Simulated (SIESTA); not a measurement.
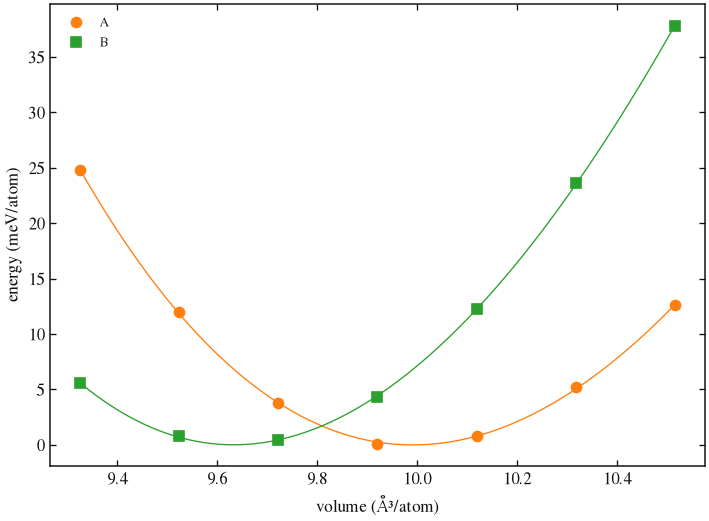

The figure compares two calculations of the energy against volume, each curve from its own zero. The first is for MgZnO₂, space group R-3m (No. 166).

The cell holds 4 atoms.

Calculation (SIESTA 5.4.2): DFT in numerical atomic orbitals with pseudopotentials, no spin polarisation; energies at scaled volumes of the given cell, shape and fractions fixed, counted from the fit's minimum, third-order Birch-Murnaghan fit. Level: PBE.

- k mesh: 10×10×10
- occupations: Fermi–Dirac
- smearing width: 0.05 eV
- potentials: PseudoDojo 0.4 standard, converted to PSML, two zetas on semicore shells
- program settings: basis DZP, mesh cutoff 800 Ry

In the second, the level changes from PBE to PBEsol.

Q: Which of A and B is the second calculation, and what did the change do?

A: B. The equilibrium volume falls from 9.99 to 9.63 Å³/atom (−3.6 %) and the bulk modulus rises from 160 to 173 GPa (+8.1 %).

For both, limits of the calculation: mulliken charges of long orbitals; short basis over semicore shells; valence orbitals made in semicore potential; the atomic fractions, and in a volume scan the shape, are frozen while scaling, which makes layered, chain and framework solids too stiff.

V0 and the bulk modulus come from third-order Birch–Murnaghan fits.

Wall-clock times with 4 atoms in the input: PBEsol single point (7 runs), 2.8 to 3.4 min each; PBE single point (7 runs), 2.8 to 3.3 min each; PBE equation of state, 21 min; PBEsol equation of state, 21 min. They ran on one thread of Arm Neoverse V1. Each time covers all that its run computed. The hosts were shared with other jobs, which can slow a run.
